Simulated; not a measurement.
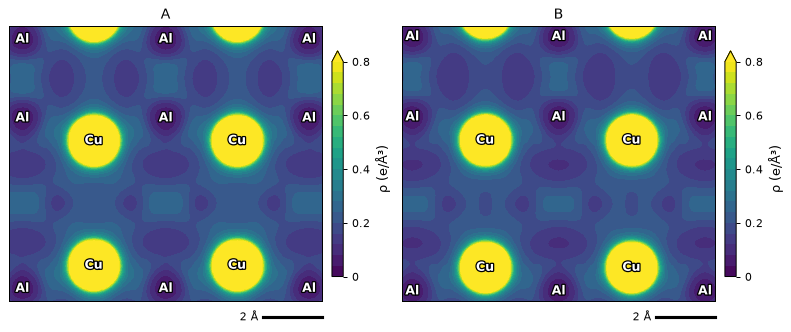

Al₂Cu. The valence electron density of two cells that differ in size, on the (110) plane of each (indices in the axes of the calculation cell), at one length scale and on one colour scale; one has 14.1 and the other 15.0 Å³ an atom.

The calculation used DFT, PBE, plane-wave PAW, default files, scalar-relativistic, frozen cores.

In a PAW calculation such maps are meaningful between the atoms, not at the nuclei.

The larger cell:

```
Al Cu
1.0
    -3.03350    3.03350    2.43850
     3.03350   -3.03350    2.43850
     3.03350    3.03350   -2.43850
Al Cu
4 2
Direct
  0.65810 0.15810 0.81620
  0.15810 0.34190 0.50000
  0.34190 0.84190 0.18380
  0.84190 0.65810 0.50000
  0.25000 0.25000 0.00000
  0.75000 0.75000 0.00000
```

The smaller cell: a = 4.834 Å, b = 4.834 Å, c = 4.834 Å, α = 104.13°, β = 104.13°, γ = 120.77°.

> Which is the denser cell? Describe the effect of the change.

Panel A is the smaller cell, by 6 % in volume. From the larger cell to the smaller, the shortest Al–Al contact goes from 2.71 to 2.66 Å, and the density at its midpoint from 0.25 to 0.27 e/Å³; Al–Cu goes from 2.59 to 2.54 Å, and the density at its midpoint from 0.27 to 0.29 e/Å³; the pressure goes from −0.3 to 7 GPa.

Time and hardware: of two timed runs behind this (inputs of 6 atoms), the shorter took 1.8 min of wall time and the longer 2 min, on one thread of Intel Xeon at 2.5 GHz (Skylake/Cascade Lake). Launch command: `dft run input.yaml --threads 1 --pin off --max-ram 3072MiB --backend cpu --events-out ev --progress --plain --runs-dir out`. The hosts were shared, so the times are rough. The program was a development build.
